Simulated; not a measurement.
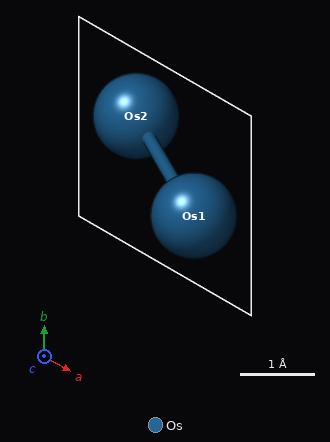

The input geometry of run 1 (ball-and-stick view of the cell of the calculation, along the c axis; atoms are numbered from 1 in the order of the input). Near neighbours in the crystal (not all of them lie inside the picture): Os has 12 Os at 2.66 to 2.72 Å.

**Os: one change and its effect**

System: Os (2 atoms in the cell).
Method of run 1: Kohn-Sham DFT of a periodic cell, BLYP, built-in PAW, no spin polarisation.

The structure derives from an entry of the Crystallography Open Database. Text and figures count atoms from 1; the logs count them from 0 in places.

Input, run 1:
```yaml
crystal:
  lattice:
    - [2.7157497827, 0.0, 0.0]
    - [-1.3578748913, 2.3519083021, 0.0]
    - [0.0, 0.0, 4.2907078513]
  atoms:
    - { symbol: Os, position: [0.6666666667, 0.3333333333, 0.75] }
    - { symbol: Os, position: [0.3333333333, 0.6666666667, 0.25] }
hamiltonian:
  xc: blyp
  pseudopotentials: { kind: paw }
kpoints:
  mp_grid: { grid: [11, 11, 6] }
scf:
  occupations: { method: fermi_dirac, width: 0.05 }
output:
  forces: true
  stress: true
  eigenvalues: true
```

Launched with:
```bash
dft run input.yaml --threads 2 --pin off --max-ram 5120MiB --backend cpu --events-out ev --progress --plain --runs-dir out
```

Hardware: 2 threads of Intel Xeon @ 2.60GHz (Ice Lake), 24 GiB of memory available, shared host.

Output, shortened to warnings, some set-up lines, iterations and results (run 1):
```
Basis set: ecut = 420 eV, 537 PW (Γ), exchange–correlation on 40×40×60 points (8 copies of the dense FFT grid, shifted against one another)
Symmetry: 24 space group operations
k-points: 64 of 726
Initial density: superposition of atomic densities (neutral atoms: chi_scale 0, normalization atom), corrected by the library's trained network
[...]
SCF iter   1: F=—  HF=-22818.583699 eV  |F-HF|=—  |Δ(HF+E_count)|=         —  Δρ=1.32e-2  dr2=2.97e-2  ethr=1.77e-3  ⟨swp⟩=5.0  Hψ=5073  notcnv=0
SCF iter   2: F=—  HF=-22818.584967 eV  |F-HF|=—  |Δ(HF+E_count)|=   1.27e-3  Δρ=7.99e-3  dr2=1.09e-2  ethr=9.30e-5  ⟨swp⟩=1.3  Hψ=1823  notcnv=0
SCF iter   3: F=—  HF=-22818.585556 eV  |F-HF|=—  |Δ(HF+E_count)|=   5.89e-4  Δρ=4.34e-4  dr2=3.25e-5  ethr=3.40e-5  ⟨swp⟩=2.0  Hψ=2040  notcnv=0
SCF iter   4: F=—  HF=-22818.585569 eV  |F-HF|=—  |Δ(HF+E_count)|=   1.30e-5  Δρ=8.00e-5  dr2=4.94e-7  ethr=1.01e-7  ⟨swp⟩=2.2  Hψ=1995  notcnv=0
SCF iter   5: F=-22818.585571 eV  HF=-22818.585571 eV  |F-HF|=1.82e-9  |Δ(HF+E_count)|=   1.34e-6  Δρ=1.39e-5  dr2=2.93e-8  ethr=1.54e-9  ⟨swp⟩=2.1  Hψ=1909  notcnv=0
SCF iter   6: F=-22818.585571 eV  HF=-22818.585571 eV  |F-HF|=1.18e-9  |Δ(HF+E_count)|=   1.07e-8  Δρ=2.72e-6  dr2=6.74e-10  ethr=9.17e-11  ⟨swp⟩=2.1  Hψ=4445  notcnv=0
SCF 1 converged in 6 iterations: F = -22818.585571 eV  dr2 = 6.74e-10
SCF converged after 6 iterations
Free energy (F): -22818.585571 eV
Harris-Foulkes:  -22818.585571 eV  (|F-HF|=1.18e-9)
Internal energy: -22818.571934 eV  (E = F + TS)
E sigma→0 (E₀):  -22818.578752 eV
Entropy (-TS):   -0.013637 eV (-6.819 meV/atom)
Fermi energy:    27.122448 eV
--- Per-component energies (eV) ---
  E_band       = -93.113173
  E_kinetic    = 1130.482068
  E_local      = -1532.518084  (includes V_loc(G=0)·N_el)
  E_nonlocal   = -4.336403
  E_hartree    = 645.606774
  E_xc         = -527.077765
  E_vxc        = -559.621419  (∫ρ·V_xc dr)
  E_paw        = -18082.602318  (= ΣΔE_a)
  E_vpaw       = -418.332618  (= ΣTr[D̂ρ^β])
  E_aug_tail   = -0.000205  (compensation charges beyond the density's cutoff)
  E_ewald      = -4448.436461
  E_core_change = 0.310460  (= ΣΔE_core)
  E_smearing   = -0.013637  (= −TS)
  E_closure    = 0.000000  (closes the sum)
  Σ components = -22818.585571   (vs F -22818.585571, Δ=0.00e0)
--- Forces (eV/Å), atoms counted from 1 ---
  atom   1  Os    -0.00000000    -0.00000000     0.00000000
  atom   2  Os     0.00000000     0.00000000     0.00000000
  max |Σ_I F_I| component: 0.00e0 eV/Å
--- Stress (GPa, compression-positive) ---
       35.317726       0.000000       0.000000
        0.000000      35.317726       0.000000
        0.000000       0.000000      36.400238
  P = ⅓ Tr σ = 35.6786 GPa (356.786 kbar)
```

The input of run 2 differs as follows (lines with − go, lines with + come):
```diff
-  xc: blyp
+  xc: pbe
```

How does run 2 compare with run 1?

The total energies belong to different methods, so their difference says nothing on which is more stable or more accurate. The pressure goes from 35.68 to 18.12 GPa. The functional changes from BLYP to PBE. The number of SCF iterations is the same.

Output, shortened to warnings, some set-up lines, iterations and results (run 2):
```
Basis set: ecut = 420 eV, 537 PW (Γ), exchange–correlation on 40×40×60 points (8 copies of the dense FFT grid, shifted against one another)
Symmetry: 24 space group operations
k-points: 64 of 726
Initial density: superposition of atomic densities (neutral atoms: chi_scale 0, normalization atom), corrected by the library's trained network
[...]
SCF iter   1: F=—  HF=-22769.018661 eV  |F-HF|=—  |Δ(HF+E_count)|=         —  Δρ=9.41e-3  dr2=8.01e-3  ethr=1.77e-3  ⟨swp⟩=5.0  Hψ=5074  notcnv=0
SCF iter   2: F=—  HF=-22769.021804 eV  |F-HF|=—  |Δ(HF+E_count)|=   3.14e-3  Δρ=5.50e-3  dr2=2.70e-3  ethr=2.50e-5  ⟨swp⟩=2.0  Hψ=2172  notcnv=0
SCF iter   3: F=—  HF=-22769.023305 eV  |F-HF|=—  |Δ(HF+E_count)|=   1.50e-3  Δρ=2.47e-4  dr2=9.34e-6  ethr=8.44e-6  ⟨swp⟩=2.0  Hψ=1801  notcnv=0
SCF iter   4: F=—  HF=-22769.023327 eV  |F-HF|=—  |Δ(HF+E_count)|=   2.26e-5  Δρ=5.21e-5  dr2=3.41e-7  ethr=2.92e-8  ⟨swp⟩=2.1  Hψ=1929  notcnv=0
SCF iter   5: F=-22769.023327 eV  HF=-22769.023327 eV  |F-HF|=3.86e-10  |Δ(HF+E_count)|=   3.82e-8  Δρ=5.41e-6  dr2=3.81e-9  ethr=1.06e-9  ⟨swp⟩=2.0  Hψ=1824  notcnv=0
SCF iter   6: F=-22769.023327 eV  HF=-22769.023327 eV  |F-HF|=1.82e-11  |Δ(HF+E_count)|=  2.04e-10  Δρ=7.84e-7  dr2=7.40e-11  ethr=1.19e-11  ⟨swp⟩=2.1  Hψ=4059  notcnv=0
SCF 1 converged in 6 iterations: F = -22769.023327 eV  dr2 = 7.40e-11
SCF converged after 6 iterations
Free energy (F): -22769.023327 eV
Harris-Foulkes:  -22769.023327 eV  (|F-HF|=1.82e-11)
Internal energy: -22769.010596 eV  (E = F + TS)
E sigma→0 (E₀):  -22769.016962 eV
Entropy (-TS):   -0.012731 eV (-6.366 meV/atom)
Fermi energy:    26.620265 eV
--- Per-component energies (eV) ---
  E_band       = -110.960075
  E_kinetic    = 1127.044459
  E_local      = -1525.786999  (includes V_loc(G=0)·N_el)
  E_nonlocal   = -3.286279
  E_hartree    = 640.312025
  E_xc         = -534.842439
  E_vxc        = -570.059795  (∫ρ·V_xc dr)
  E_paw        = -18024.014734  (= ΣΔE_a)
  E_vpaw       = -419.495144  (= ΣTr[D̂ρ^β])
  E_aug_tail   = -0.000168  (compensation charges beyond the density's cutoff)
  E_ewald      = -4448.436461
  E_smearing   = -0.012731  (= −TS)
  E_closure    = -0.000000  (closes the sum)
  Σ components = -22769.023327   (vs F -22769.023327, Δ=0.00e0)
--- Forces (eV/Å), atoms counted from 1 ---
  atom   1  Os     0.00000000    -0.00000000     0.00000000
  atom   2  Os    -0.00000000     0.00000000     0.00000000
  max |Σ_I F_I| component: 3.70e-17 eV/Å
--- Stress (GPa, compression-positive) ---
       17.762489       0.000000       0.000000
        0.000000      17.762489       0.000000
        0.000000       0.000000      18.823792
  P = ⅓ Tr σ = 18.1163 GPa (181.163 kbar)
```

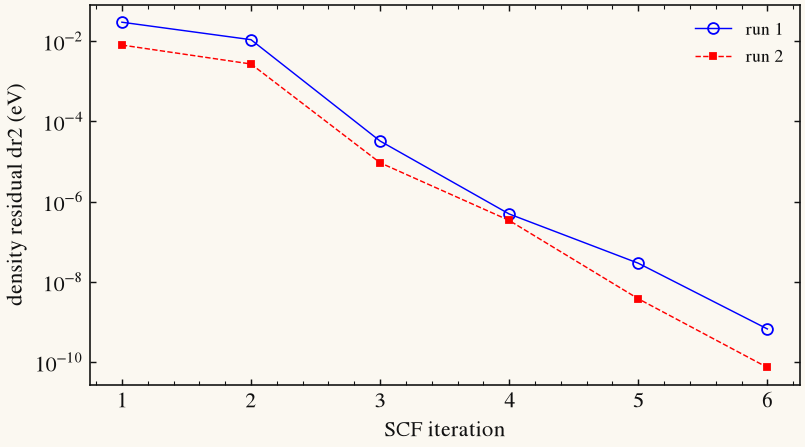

Convergence of the two runs: density residual dr2 against the SCF iteration. Run 1 takes 6 iterations in all, and run 2 takes 6.

The two runs side by side:

| quantity | run 1 | run 2 |
| --- | --- | --- |
| outcome | converged | converged |
| free energy per atom (eV) | −11409.2928 | −11384.5117 |
| energy per atom, smearing taken to zero (eV) | −11409.2894 | −11384.5085 |
| gap on the mesh (eV) | 0.00 | 0.00 |
| pressure (GPa) | 35.68 | 18.12 |
| largest force (eV/Å) | 0.000 | 0.000 |
| SCF iterations | 6 | 6 |
| irreducible k-points | 64 | 64 |
| plane waves at Γ | 537 | 537 |
| wall time (shared host) | 1.2 s | 0.98 s |

For both runs: Spin–orbit coupling is left out, which matters for Os. For run 1: Points of doubt noted for this run: forces on files of another functional. The cell is under a pressure of 36 GPa at this level, so it is not at its volume of zero pressure. For run 2: The cell is under a pressure of 18.1 GPa at this level, so it is not at its volume of zero pressure.
